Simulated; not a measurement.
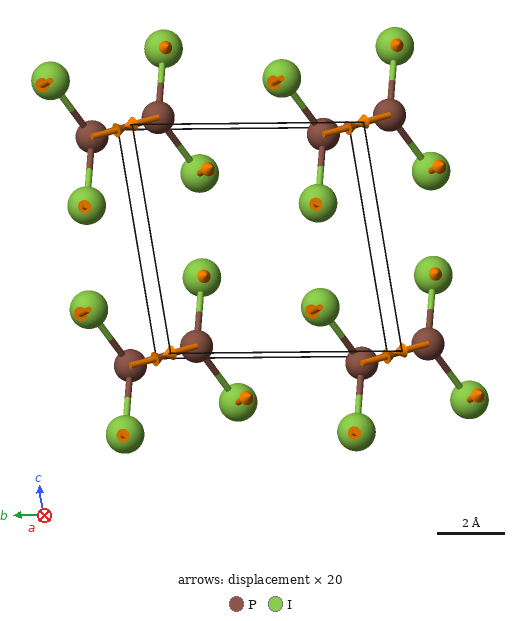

A relaxation of solid PI2 (set up in P-1). The starting structure is drawn; orange arrows show the displacements (the part carried along by the change of the cell is left out), magnified 20 times.

A ball-and-stick model of the cell of the calculation, seen from a free direction.

Case: relaxed again at another level of theory.

All numbers below come from an electronic-structure code, DFT PBEsol, scalar-relativistic, plane waves, PAW.

The input:
```yaml
crystal:
  lattice:
    - [4.3593918176, -0.0165769184, -0.0172815174]
    - [0.9582665057, 6.9079532621, 0.0049817252]
    - [1.9663222678, 0.8915036021, 6.9650474847]
  atoms:
    - { symbol: P, position: [0.6083574806, 0.1425784088, 0.9618359211] }
    - { symbol: P, position: [0.3916425194, 0.8574215912, 0.0381640789] }
    - { symbol: I, position: [0.4293137387, 0.227240753, 0.6580165291] }
    - { symbol: I, position: [0.5706862613, 0.772759247, 0.3419834709] }
    - { symbol: I, position: [0.1737792236, 0.3095226745, 0.1983356885] }
    - { symbol: I, position: [0.8262207764, 0.6904773255, 0.8016643115] }
basis:
  ecutwfc: 420
kpoints:
  mp_grid: { grid: [6, 4, 4] }
hamiltonian:
  xc: pbesol
scf:
  occupations: { method: gaussian, width: 0.02 }
output:
  forces: true
  stress: true
  eigenvalues: true
relax:
  adjacent_minimum: "off"
  f_tol: 0.02
  max_steps: 50
  cell: { stress_tol: 0.03 }
```

Run as
```bash
dft run input.yaml --threads 2 --pin off --max-ram 5120MiB --backend cpu --events-out ev --progress --plain --runs-dir out
```

What did the optimiser do to the structure, and how much energy did it gain?

The energy falls by 1.2 meV per atom in 5 accepted moves (7 points after the start). The largest force component goes from 0.11 to 0.004 eV/Å. The pressure goes from −0.39 to −0.01 GPa. The line search rejected the trial step at point 1 of the run, counted from 0. At 1 point the geometry stayed and the basis and grid were re-selected for the new cell (energy shift of less than 0.05 meV per atom at most each time). The largest moves relative to the cell, 0.063 Å, are those of P1 and P2. P2 goes roughly along [−3 3 −1]. By element the largest moves are P 0.063 Å, I 0.052 Å. Cell: a 4.359 → 4.356 Å (−0.1 %), b 6.974 → 7.078 Å (+1.5 %), c 7.292 → 7.220 Å (−1.0 %), β 74.6° → 75.2°, γ 82.3° → 80.1°. Volume +0.2 %. Among the contacts that change: P1–P2 2.242 → 2.230 Å, P1–I3 2.499 → 2.489 Å. The space group stays P-1 (No. 2). Cost: 2.3 min on 2 threads of Arm Neoverse V1 (shared host), peak memory 0.7 GiB.
